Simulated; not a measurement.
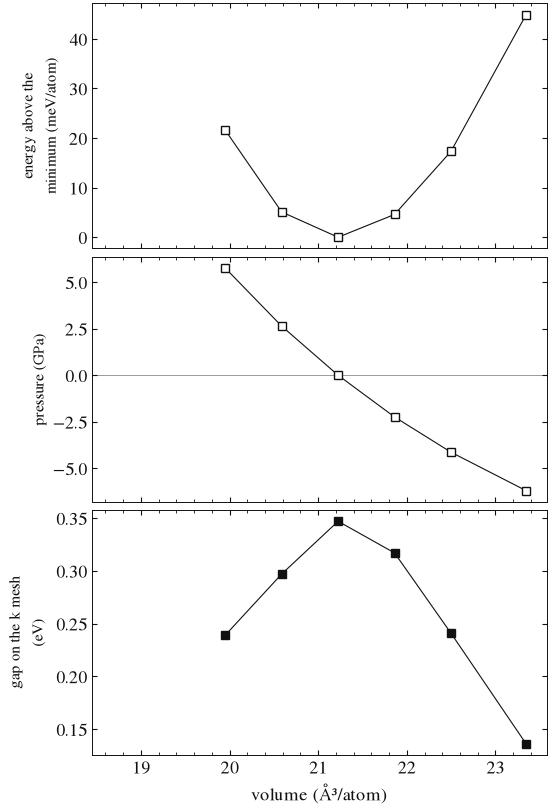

The picture above shows the energy above the minimum, pressure and gap on the k mesh against volume for SiGe, space group P6_3mc (No. 186).

Cell as given: a = 3.901 Å, b = 3.901 Å, c = 6.443 Å, α = 90.00°, β = 90.00°, γ = 120.00°; 4 atoms.

Calculation: third-order Birch-Murnaghan fit to density functional energies at scaled volumes of the given relaxed cell, shape and atoms relaxed at each volume (as far as symmetry leaves them free); energies count from the fitted minimum; plane waves with PAW datasets, Γ-centred k mesh. Level: PBEsol, no spin polarisation.

| setting | value |
| --- | --- |
| wave cutoff | 420 eV |
| k mesh | 12×12×6 |
| occupations | Gaussian |
| smearing width | 0.02 eV |

The points at volume 18.678 Å³/atom and 19.315 Å³/atom are left out of the plot. What values does the calculation give there?

| volume (Å³/atom) | energy above the minimum (meV/atom) | pressure (GPa) | gap on the k mesh (eV) |
| --- | --- | --- | --- |
| 18.678 | 97.4 | 13.74 | 0.107 |
| 19.315 | 51.6 | 9.42 | 0.177 |

Keep in mind: a crossing between the sampled k points may be missed.

Wall-clock times with 4 atoms in the input, where recorded: PBEsol cell relaxation, 27 s on 2 threads of Intel Xeon at 2.7 GHz; PBEsol fixed-volume relaxation (7 runs), 33 to 45 s each on one thread of Arm Neoverse V1. Each time covers all that its run computed. The hosts were shared with other jobs. The program was a development build.
